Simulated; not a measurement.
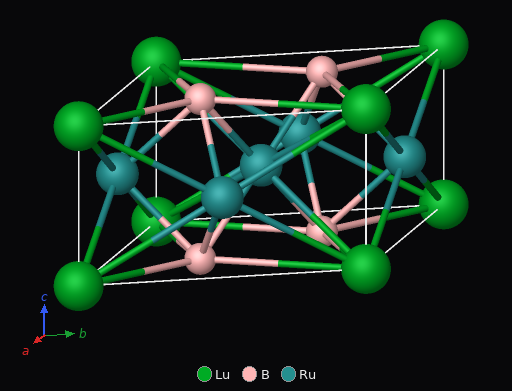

Ball-and-stick drawing of the structure, looking slightly off an axis. The parallelepiped is the conventional unit cell.

LuB$_{2}$Ru$_{3}$, CeCo₃B₂ type, space group P6/mmm (No. 191), a = 5.472 Å, b = 5.472 Å, c = 3.019 Å, α = 90.00°, β = 90.00°, γ = 120.00°. Source of the structure: a structure as deposited in the Crystallography Open Database. Earlier steps of the study may have refined or changed the cell and positions. It went into a calculation with the program.

This one geometry was computed with an electronic-structure code (DFT, plane waves, PAW) at four levels of theory: PBEsol, LDA, r2SCAN and PBE with spin-orbit coupling.

### Which level gives the highest pressure at this volume, and what does that say about its equilibrium volume?

Highest: PBE with spin-orbit coupling (-0.1 GPa), which points to the largest equilibrium volume. Lowest, with the smallest volume: LDA (-12.0 GPa). Levels within 0.5 GPa of each other can't be told apart.

### How does the band gap change with the level of theory?

All levels give a metal.

### Collect the results in a table.

| level | cutoff (eV) | k-mesh of the run's cell | gap (eV) | pressure (GPa) |
| --- | --- | --- | --- | --- |
| PBEsol | 420 | 6×6×10 | metal | -6.9 |
| LDA | 420 | 6×6×10 | metal | -12.0 |
| r2SCAN | 500 | 6×6×10 | metal | -3.6 |
| PBE with spin-orbit coupling | 420 | 6×6×10 | metal | -0.1 |

Gaps are taken on the k-mesh, the band path or extra points of each run.

Wall time of the runs with 6 atoms in the input: LDA single point, 3.9 s; PBEsol single point, 4.1 s; r2SCAN single point, 9.7 s; PBE single point with spin-orbit coupling, 40 s. They ran on 4 threads of Arm Neoverse V1. Launch command: `dft run input.yaml --threads 4 --pin off --max-ram 8192MiB --backend cpu --events-out ev --progress --plain --runs-dir out`. This isn't a like-for-like benchmark. The hosts were shared, and the program was a development build.
